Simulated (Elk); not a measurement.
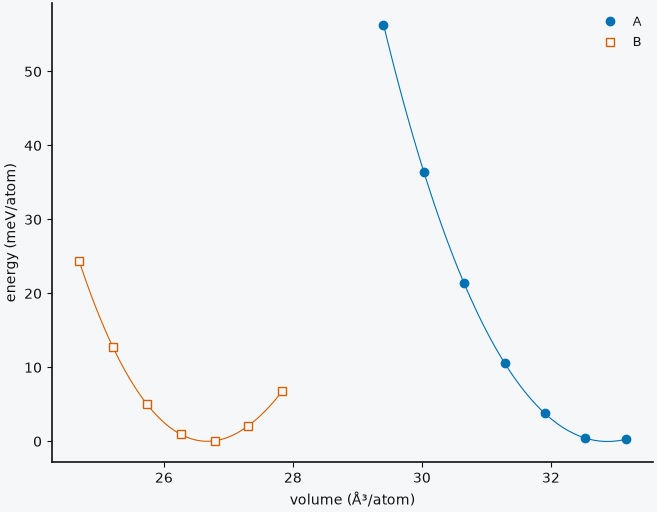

The figure compares two calculations of the energy against volume, each curve from its own zero. The first is for MgTe, space group Fm-3m (No. 225).

The cell holds 2 atoms.

Calculation (Elk 11.2.3 (patched build)): all-electron LAPW DFT, no spin polarisation; energies at scaled volumes of the given cell, shape and fractions fixed, counted from the fit's minimum, third-order Birch-Murnaghan fit. Level: PBE.

- k mesh: 8×8×8
- occupations: Fermi–Dirac
- smearing width: 0.05 eV
- potentials: APW+lo converged
- program settings: rgkmax 10

In the second, Mg is replaced by Sn on all its sites, which gives SnTe in the same structure.

Q: Which of A and B is the second calculation, and what did the change do?

A: A. The equilibrium volume rises from 26.67 to 32.88 Å³/atom (+23 %) and the bulk modulus falls from 46.1 to 40.0 GPa (−13 %).

V0 and the bulk modulus come from third-order Birch–Murnaghan fits.

Of two timed runs behind this (PBE single point; inputs of 2 atoms), the shorter took 2.4 min of wall time and the longer 2.8 min, on 4 threads of Arm Neoverse V2. Launch command: `OMP_NUM_THREADS=4 elk`. The hosts were shared with other jobs.
